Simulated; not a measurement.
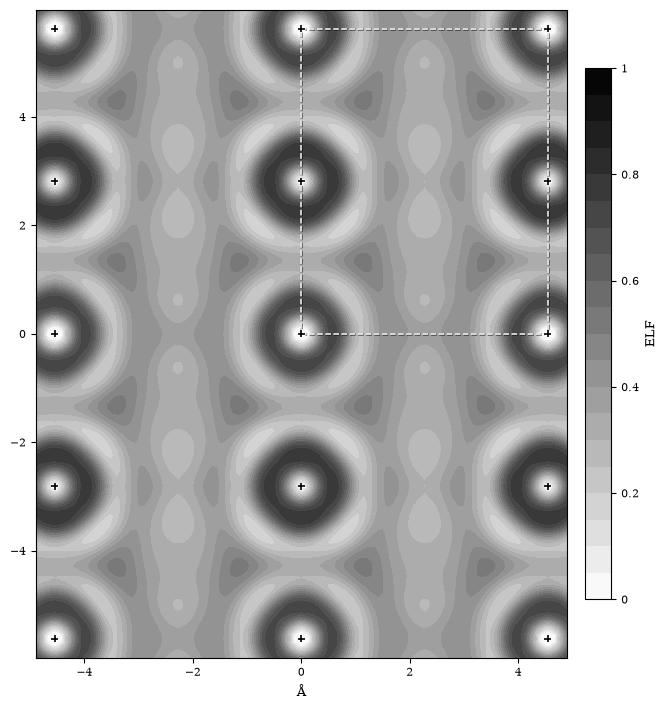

The electron localisation function on a plane through atoms (crosses mark nuclei in the plane).

The calculation used Kohn-Sham DFT of a periodic cell, B3LYP, built-in PAW.

Candidates:
A. SiO, a = 5.01 Å, b = 5.01 Å, c = 5.01 Å, α = 90.00°, β = 90.00°, γ = 90.00°. Space group F-43m; a generated structure, not necessarily the stable one.
B. NbW, a = 3.23 Å, b = 4.55 Å, c = 4.60 Å, α = 90.00°, β = 90.00°, γ = 90.00°. Space group Cmmm; a cell that goes back to a database of computed crystals (as listed there, or changed since), not necessarily the ambient phase; computed pressure about 3 GPa in this cell.

Question: Which candidate gave the map?

Answer: Candidate B: NbW on the (101) plane of the conventional cell, which holds W and Nb. Nb–W (2.81 Å): the ELF is about 0.35 at the midpoint.

Wall time of the runs with 2 atoms in the input: B3LYP cell relaxation, 34 s; B3LYP single point, 71 s. They ran on one NVIDIA H100 GPU, with 2 threads of AMD EPYC 7R13 (Zen 3). Each time covers all that its run computed. The hosts were shared with other jobs. The program was a development build.
